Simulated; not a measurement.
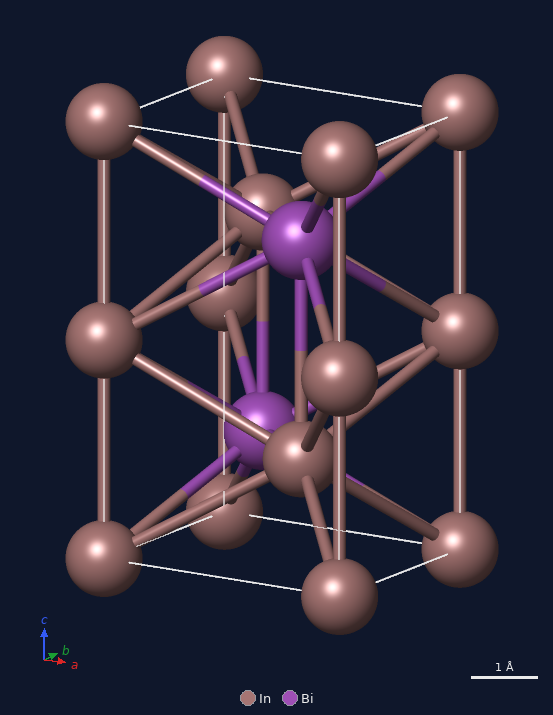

An orthographic ball-and-stick view of the structure, slightly off an axis. The wireframe shows the conventional unit cell.

Sticks mark Bi–In up to 3.77 Å, In–In up to 3.78 Å (cut-off distances).

Which compound is drawn?

In₂Bi. The cell holds 4 In, 2 Bi, counting shared atoms by their share.

Name the space group.

P6_3/mmc (No. 194), with In on 2a, In on 2d and Bi on 2c.

Identify the structure type.

Ni₂In type.

In how many dimensions do the bonds extend?

The bonds build a three-dimensional framework.

Origin of the cell: a structure as deposited in the Crystallography Open Database. Earlier steps of the study may have refined or changed the cell and positions. A calculation with the program used it as input.

Cost: the PBE single point behind this (6 atoms in its input) needed 2.4 min of wall time on one thread of Arm Neoverse V2. The host was shared, and the program was a development build.
